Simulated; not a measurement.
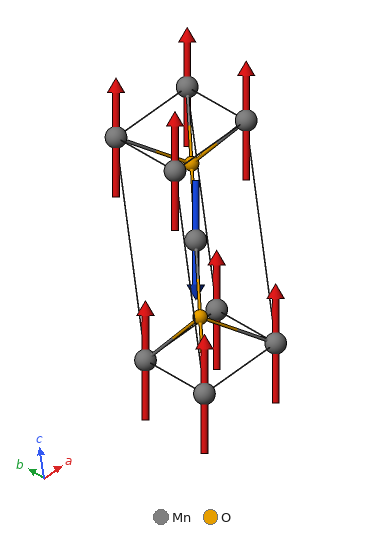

A ball-and-stick rendering, viewed slightly off an axis. One cell (the run's own, in a reduced setting) is framed, with atoms on its boundary repeated. Arrows are the site magnetic moments above 0.25 μB (those induced on non-metal atoms are left out); longer means larger, and red and blue are up and down (without spin-orbit coupling the axis itself is arbitrary).

This is the state reached for MnO. The calculation used DFT HSE06, scalar-relativistic, plane waves, PAW, with an energy cutoff of 420 eV, k-points about 0.40 Å⁻¹ apart, Gaussian smearing of 0.05 eV, collinear spins.

> What is the magnetic arrangement?

Antiferromagnetic (within this cell). Site moments: 1 Mn +4.3 μB and 1 Mn −4.3 μB. The net spin moment of the whole cell is 0.0 μB.

Provenance: a structure as deposited in the Crystallography Open Database. Earlier steps of the study, as a rule a relaxation of our own, may have changed the cell and positions, so they can lie some per cent off the listed ones. The program was used for an electronic-structure calculation on it.

At this level of theory the run's own cell isn't at rest (stretched, at -8 GPa), so its distances can differ from those at equilibrium, the more so the softer the solid, and its magnetic state may change on relaxation.

A run of the HSE06 single point behind this (4 atoms in its input) took 56 s of wall time on 4 threads of Arm Neoverse V2, with a peak memory of 1.9 GiB. Launch command: `dft run input.yaml --threads 4 --pin off --max-ram 7168MiB --backend cpu --events-out ev --progress --plain --runs-dir out`. The host was shared with other jobs. The program was a development build.
